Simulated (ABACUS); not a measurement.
**Electronic-structure run of HfS₂ (part 1 of 2)**

- system: HfS₂ (P-3m1, 3 atoms in the cell)
- method: Kohn-Sham DFT of a periodic cell, SOGGA, GBRV ultrasoft 1.5 PBEsol, no spin polarisation (ABACUS 3.10.1)

The structure derives from a Materials Project entry.

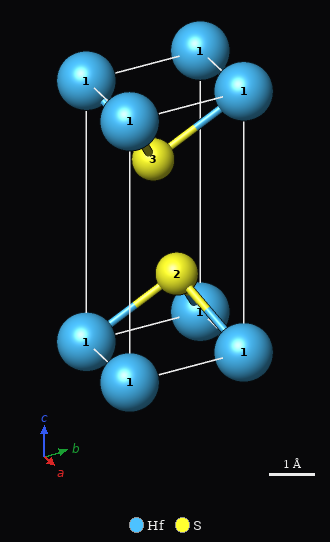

Fig. 1: The input geometry (ball-and-stick view of the cell of the calculation, seen slightly off an axis; atoms are numbered from 1 in the order of the input). Near neighbours in the crystal (not all of them lie inside the picture): Hf has 6 S at 2.54 Å; S has 3 Hf at 2.54 Å.

**Key numbers**

```tsv
quantity	value
outcome	converged
space group (tolerance 0.01 Å)	P-3m1 (164)
electrons treated	24
free energy	−2808.8356 eV
Fermi energy of the self-consistent step	7.282 eV
gap on the k-point mesh	1.15 eV
pressure	−2.52 GPa
largest force (length of the vector)	0.095 eV/Å
hardware	4 threads of AMD EPYC (Zen 3), 16 GiB of memory available, shared host
```

**Notes**

Spin–orbit coupling is left out, which matters for Hf.

**Input**
```
INPUT_PARAMETERS
suffix              HfS2
calculation         scf
basis_type          pw
pseudo_dir          ./
symmetry            1
dft_functional      GGA_X_SOGGA+GGA_C_PBE
ecutwfc             40
pseudo_rcut         10
nspin               1
nbands              22
ks_solver           dav
smearing_method     fd
smearing_sigma      0.00367493
scf_thr             1e-08
scf_nmax            100
mixing_type         broyden
mixing_beta         0.7
cal_force           1
cal_stress          1
ecutrho             320
out_chg             1
kpar                4
```

**File STRU**
```
ATOMIC_SPECIES
Hf 178.4900 hf_pbesol_v1.uspp.F.UPF
S 32.0600 s_pbesol_v1.4.uspp.F.UPF

LATTICE_CONSTANT
6.8779684858

LATTICE_VECTORS
1.0000000000 0.0000000000 0.0000000000
-0.5000000000 0.8660254038 0.0000000000
0.0000000000 0.0000000000 1.6637695596

ATOMIC_POSITIONS
Cartesian

Hf
0.0
1
0.0000000000 0.0000000000 0.0000000000 1 1 1

S
0.0
2
-0.0000000001 0.5773502692 0.3927293938 1 1 1
0.5000000000 0.2886751346 1.2710401658 1 1 1
```

**File KPT**
```
K_POINTS
0
Gamma
6 6 4 0 0 0
```

Launch command:
```bash
OMP_NUM_THREADS=1 mpirun -np 4 abacus > log
```

**What the program printed**
```
ABACUS v3.10.1

               Atomic-orbital Based Ab-initio Computation at UStc

 ------------------------------------------------------------------------------------

 READING GENERAL INFORMATION
                           global_out_dir = OUT.HfS2/
                           global_in_card = INPUT
                               pseudo_dir = ./
                              orbital_dir =
                                    DSIZE = 4
                                    GSIZE = 1

 READING UNITCELL INFORMATION
                                    ntype = 2
                  lattice constant (Bohr) = 6.87797
              lattice constant (Angstrom) = 3.63966

 READING ATOM TYPE 1
                               atom label = Hf
                      L=0, number of zeta = 1
                      L=1, number of zeta = 1
                      L=2, number of zeta = 1
             number of atom for this type = 1

 READING ATOM TYPE 2
                               atom label = S
                      L=0, number of zeta = 1
                      L=1, number of zeta = 1
                      L=2, number of zeta = 1
             number of atom for this type = 2

                        TOTAL ATOM NUMBER = 3
CARTESIAN COORDINATES ( UNIT =       6.877968485800 Bohr ).
    atom                   x                   y                   z     mag                  vx                  vy                  vz
tauc_Hf1            0.0000000000        0.0000000000        0.0000000000  0.0000        0.0000000000        0.0000000000        0.0000000000
tauc_S1           -0.0000000001        0.5773502692        0.3927293938  0.0000        0.0000000000        0.0000000000        0.0000000000
tauc_S2            0.5000000000        0.2886751346        1.2710401658  0.0000        0.0000000000        0.0000000000        0.0000000000

                          Volume (Bohr^3) = 468.818
                             Volume (A^3) = 69.4716

 Lattice vectors: (Cartesian coordinate: in unit of a_0)
                   +1                  +0                  +0
                 -0.5           +0.866025                  +0
                   +0                  +0            +1.66377
 Reciprocal vectors: (Cartesian coordinate: in unit of 2 pi/a_0)
                   +1            +0.57735                  -0
                   -0             +1.1547                  -0
                   +0                  -0           +0.601045
 The esolver type has been set to : ksdft_pw

                PAO radial cut off (Bohr) = 10

 Read in pseudopotential file is hf_pbesol_v1.uspp.F.UPF
                     pseudopotential type = US
          exchange-correlation functional = PBEsol
                 nonlocal core correction = 1
                        valence electrons = 12
                                     lmax = 3
                           number of zeta = 5
                     number of projectors = 8
                           L of projector = 0
                           L of projector = 0
                           L of projector = 0
                           L of projector = 1
                           L of projector = 1
                           L of projector = 2
                           L of projector = 2
                           L of projector = 3
 XC functional updated to : GGA_X_SOGGA+GGA_C_PBE
          exchange-correlation functional = GGA_X_SOGGA+GGA_C_PBE
                PAO radial cut off (Bohr) = 10

 Read in pseudopotential file is s_pbesol_v1.4.uspp.F.UPF
                     pseudopotential type = US
          exchange-correlation functional = PBEsol
                 nonlocal core correction = 1
                        valence electrons = 6
                                     lmax = 2
                           number of zeta = 2
                     number of projectors = 6
                           L of projector = 0
                           L of projector = 0
                           L of projector = 1
                           L of projector = 1
                           L of projector = 2
                           L of projector = 2
 XC functional updated to : GGA_X_SOGGA+GGA_C_PBE
          exchange-correlation functional = GGA_X_SOGGA+GGA_C_PBE
     initial pseudo atomic orbital number = 21

 SETUP THE ELECTRONS NUMBER
            electron number of element Hf = 12
      total electron number of element Hf = 12
             electron number of element S = 6
       total electron number of element S = 12
            AUTOSET number of electrons:  = 24
                           occupied bands = 12
                                   NBANDS = 22
                                   NLOCAL = 27

%%%%%%%%%%%%%%%%%%%%%%%%%%%%%%%%%%%%%%%%%%%%%%%%%%%%%%%%%%%%%%%%%%%%%%%%%%%%%%%%%%%%%%%%%%%%%%%%%%%%%%%%%%
 Warning: the number of valence electrons in pseudopotential > 4 for Hf: [Xe] 4f14 5d2 6s2
 Pseudopotentials with additional electrons can yield (more) accurate outcomes, but may be less efficient.
 If you're confident that your chosen pseudopotential is appropriate, you can safely ignore this warning.
%%%%%%%%%%%%%%%%%%%%%%%%%%%%%%%%%%%%%%%%%%%%%%%%%%%%%%%%%%%%%%%%%%%%%%%%%%%%%%%%%%%%%%%%%%%%%%%%%%%%%%%%%%

 SETUP THE PLANE WAVE BASIS
 energy cutoff for charge/potential (unit:Ry) = 160
            fft grid for charge/potential = [ 27, 27, 48 ]
                        fft grid division = [ 1, 1, 1 ]
        big fft grid for charge/potential = [ 40, 40, 72 ]
                                     nbxx = 115200
                                     nrxx = 34992

 SETUP PLANE WAVES FOR CHARGE/POTENTIAL
                    number of plane waves = 15929
                         number of sticks = 511

 PARALLEL PW FOR CHARGE/POTENTIAL
     PROC   COLUMNS(POT)             PW
        1            511          15929
 --------------- sum -------------------
        1            511          15929
                            number of |g| = 828
                                  max |g| = 191.712
                                  min |g| = 0

 energy cutoff for dense charge/potential (unit:Ry) = 320
      fft grid for dense charge/potential = [ 40, 40, 72 ]
                                     nrxx = 115200

 SETUP PLANE WAVES FOR dense CHARGE/POTENTIAL
                    number of plane waves = 45311
                         number of sticks = 1039

 PARALLEL PW FOR dense CHARGE/POTENTIAL
     PROC   COLUMNS(POT)             PW
        1           1039          45311
 --------------- sum -------------------
        1           1039          45311
                            number of |g| = 2195
                                  max |g| = 383.224
                                  min |g| = 0

----------- Double Check Mixing Parameters Begin ------------
mixing_type: broyden
mixing_beta: 0.7
mixing_gg0: 1
mixing_gg0_min: 0.1
mixing_ndim: 8
----------- Double Check Mixing Parameters End ------------

 LATTICE VECTORS: (CARTESIAN COORDINATE: IN UNIT OF A0)
                   +1                  +0                  +0
                 -0.5           +0.866025                  +0
                   +0                  +0            +1.66377
                       right hand lattice = 1
                                   NORM_A = 1
                                   NORM_B = 1
                                   NORM_C = 1.66377
                           ALPHA (DEGREE) = 90
                           BETA  (DEGREE) = 90
                           GAMMA (DEGREE) = 120

 The lattice vectors have been changed (STRU_SIMPLE.cif)

(for optimal symmetric configuration:)
                             BRAVAIS TYPE = 4
                     BRAVAIS LATTICE NAME = 04. Hexagonal cell
                                    ibrav = 4
                                    IBRAV = 4
                                  BRAVAIS = HEXAGONAL CELL
                       LATTICE CONSTANT A = 1
                                C/A RATIO = 1.66377
Original cell was already a primitive cell.
                        ROTATION MATRICES = 24
              PURE POINT GROUP OPERATIONS = 12
                   SPACE GROUP OPERATIONS = 12
                                       C2 = 3
                                       C3 = 2
                                       C4 = 0
                                       C6 = 0
                                       S1 = 3
                                       S3 = 0
                                       S4 = 0
                                       S6 = 2
                              POINT GROUP = D_3d
                                       C2 = 3
                                       C3 = 2
                                       C4 = 0
                                       C6 = 0
                                       S1 = 3
                                       S3 = 0
                                       S4 = 0
                                       S6 = 2
               POINT GROUP IN SPACE GROUP = D_3d

 SETUP K-POINTS
                                    nspin = 1
                   Input type of k points = Monkhorst-Pack(Gamma)
                                   nkstot = 144
                       right hand lattice = 1
(for reciprocal lattice: )
                             BRAVAIS TYPE = 4
                     BRAVAIS LATTICE NAME = 04. Hexagonal cell
                                    ibrav = 4
                       right hand lattice = 1
(for k-lattice: )
                             BRAVAIS TYPE = 4
                     BRAVAIS LATTICE NAME = 04. Hexagonal cell
                                    ibrav = 4
                       right hand lattice = 1
                        ROTATION MATRICES = 24
                               nkstot_ibz = 24
K-POINTS REDUCTION ACCORDING TO SYMMETRY
     IBZ    DIRECT_X    DIRECT_Y    DIRECT_Z  WEIGHT  ibz2bz
       1  0.00000000  0.00000000  0.00000000  0.0069       0
       2 -0.16666667  0.16666667  0.00000000  0.0417       1
       3 -0.33333333  0.33333333  0.00000000  0.0417       2
       4  0.50000000  0.50000000  0.00000000  0.0208       3
       5 -0.16666667  0.33333333  0.00000000  0.0417       7
       6  0.50000000  0.33333333  0.00000000  0.0833       8
       7  0.33333333  0.33333333  0.00000000  0.0139      14
       8  0.00000000  0.00000000  0.25000000  0.0139      36
       9 -0.16666667  0.16666667  0.25000000  0.0417      37
      10 -0.33333333  0.33333333  0.25000000  0.0417      38
      11  0.50000000  0.50000000  0.25000000  0.0417      39
      12  0.33333333 -0.33333333  0.25000000  0.0417      40
      13  0.16666667 -0.16666667  0.25000000  0.0417      41
      14 -0.16666667  0.33333333  0.25000000  0.0833      43
      15  0.50000000  0.33333333  0.25000000  0.0833      44
      16  0.33333333  0.50000000  0.25000000  0.0833      45
      17  0.33333333  0.33333333  0.25000000  0.0278      50
      18  0.00000000  0.00000000  0.50000000  0.0069      72
      19 -0.16666667  0.16666667  0.50000000  0.0417      73
      20 -0.33333333  0.33333333  0.50000000  0.0417      74
      21  0.50000000  0.50000000  0.50000000  0.0208      75
      22 -0.16666667  0.33333333  0.50000000  0.0417      79
      23  0.50000000  0.33333333  0.50000000  0.0833      80
      24  0.33333333  0.33333333  0.50000000  0.0139      86

                               nkstot now = 24
[... K-POINTS DIRECT COORDINATES: 24 rows ...]

           k-point number in this process = 6
       minimum distributed K point number = 6
[... stars of the k points ...]

[... K-POINTS CARTESIAN COORDINATES: 6 rows ...]

[... K-POINTS DIRECT COORDINATES: 6 rows ...]

 SETUP PLANE WAVES FOR WAVE FUNCTIONS
     energy cutoff for wavefunc (unit:Ry) = 40
              fft grid for wave functions = [ 27, 27, 48 ]
                    number of plane waves = 2997
                         number of sticks = 163

 PARALLEL PW FOR WAVE FUNCTIONS
     PROC   COLUMNS(POT)             PW
        1            163           2997
 --------------- sum -------------------
        1            163           2997

 SETUP NONLOCAL PSEUDOPOTENTIALS IN PLANE WAVE BASIS
 Hf non-local projectors:
 projector 1 L=0
 projector 2 L=0
 projector 3 L=0
 projector 4 L=1
 projector 5 L=1
 projector 6 L=2
 projector 7 L=2
 projector 8 L=3
 S non-local projectors:
 projector 1 L=0
 projector 2 L=0
 projector 3 L=1
 projector 4 L=1
 projector 5 L=2
 projector 6 L=2
      TOTAL NUMBER OF NONLOCAL PROJECTORS = 62

 Init Non-Local PseudoPotential table :
 Init Non-Local-Pseudopotential done.

                                     npwx = 2017

 Make real space PAO into reciprocal space.
       max mesh points in Pseudopotential = 743
     dq(describe PAO in reciprocal space) = 0.01
                                    max q = 763

 number of pseudo atomic orbitals for Hf is 5
WARNING: norm of atomic wavefunction # 3 of atomic type Hf is 0.999997, renormalized
WARNING: norm of atomic wavefunction # 4 of atomic type Hf is 0.999869, renormalized

 number of pseudo atomic orbitals for S is 2
WARNING: norm of atomic wavefunction # 2 of atomic type S is 0.999996, renormalized

 -------------------------------------------
 SELF-CONSISTENT
 -------------------------------------------
                                 init_chg = atomic

 PW ALGORITHM --------------- ION=   1  ELEC=   1--------------------------------

 Density error is 1.09785989541
                          Error Threshold = 0.01
----------------------------------------------------------
     Energy           Rydberg                 eV
----------------------------------------------------------
 E_KohnSham     -206.1897545047      -2805.3555304856
 E_Harris       -213.1297221719      -2899.7786346944
 E_Fermi        0.5563031355         7.5688924583
```
